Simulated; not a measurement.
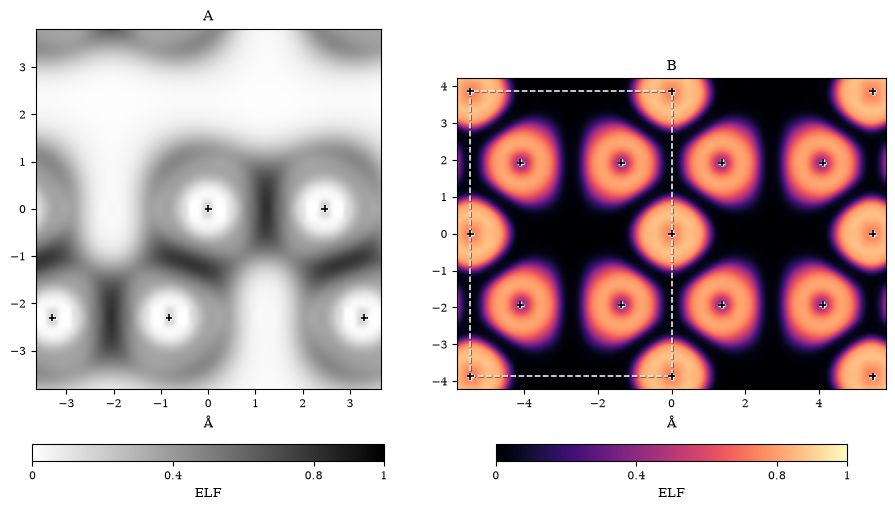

The electron localisation function of 2 systems, each on a plane through atoms (crosses mark nuclei in the plane).

Level of theory: DFT r2SCAN, scalar-relativistic, plane waves, PAW.

System 1: CaF₂, the (110) plane of the conventional cell. Space group Fm-3m.

```yaml
crystal:
  lattice:
    - [5.46250, 0.00000, 0.00000]
    - [0.00000, 5.46250, 0.00000]
    - [0.00000, 0.00000, 5.46250]
  atoms:
    - { symbol: Ca, position: [0.00000, 0.50000, 0.50000] }
    - { symbol: Ca, position: [0.50000, 0.00000, 0.50000] }
    - { symbol: Ca, position: [0.50000, 0.50000, 0.00000] }
    - { symbol: Ca, position: [0.00000, 0.00000, 0.00000] }
    - { symbol: F, position: [0.25000, 0.75000, 0.75000] }
    - { symbol: F, position: [0.75000, 0.25000, 0.75000] }
    - { symbol: F, position: [0.75000, 0.75000, 0.25000] }
    - { symbol: F, position: [0.25000, 0.25000, 0.25000] }
    - { symbol: F, position: [0.75000, 0.25000, 0.25000] }
    - { symbol: F, position: [0.25000, 0.75000, 0.25000] }
    - { symbol: F, position: [0.25000, 0.25000, 0.75000] }
    - { symbol: F, position: [0.75000, 0.75000, 0.75000] }
```

System 2: Ge, the (110) plane of the conventional cell. Space group P6₃/mmc; a cell that goes back to a database of computed crystals (as listed there, or changed since), not necessarily the ambient phase.

```
CELL_PARAMETERS angstrom
3.99759 0.00000 0.00000
-1.99879 3.46201 0.00000
0.00000 0.00000 6.59938
ATOMIC_POSITIONS crystal
Ge 0.66667 0.33333 0.06290
Ge 0.33333 0.66667 0.56290
Ge 0.66667 0.33333 0.43710
Ge 0.33333 0.66667 0.93710
```

Which map belongs to which system?

Answer. Panel A is system 2, Ge: the plane holds Ge. Ge–Ge (2.45 Å): the ELF peaks at about 0.80 between the atoms (a shared electron pair). Panel B is system 1, CaF₂: the plane holds Ca and F. Ca–F (2.37 Å): the ELF is about 0.05 at the midpoint: an ionic contact with no shared pair.

Wall time of the runs: r2SCAN single point (12 atoms), 10 s on 2 threads; r2SCAN relaxation (4 atoms), 81 s on one thread. They ran on Arm Neoverse V2. Launch command of the longer: `dft run input.yaml --threads 1 --pin off --max-ram 2560MiB --backend cpu --events-out ev --progress --plain --runs-dir out`. This isn't a like-for-like benchmark. The hosts were shared, so the times are rough. The program was a development build.
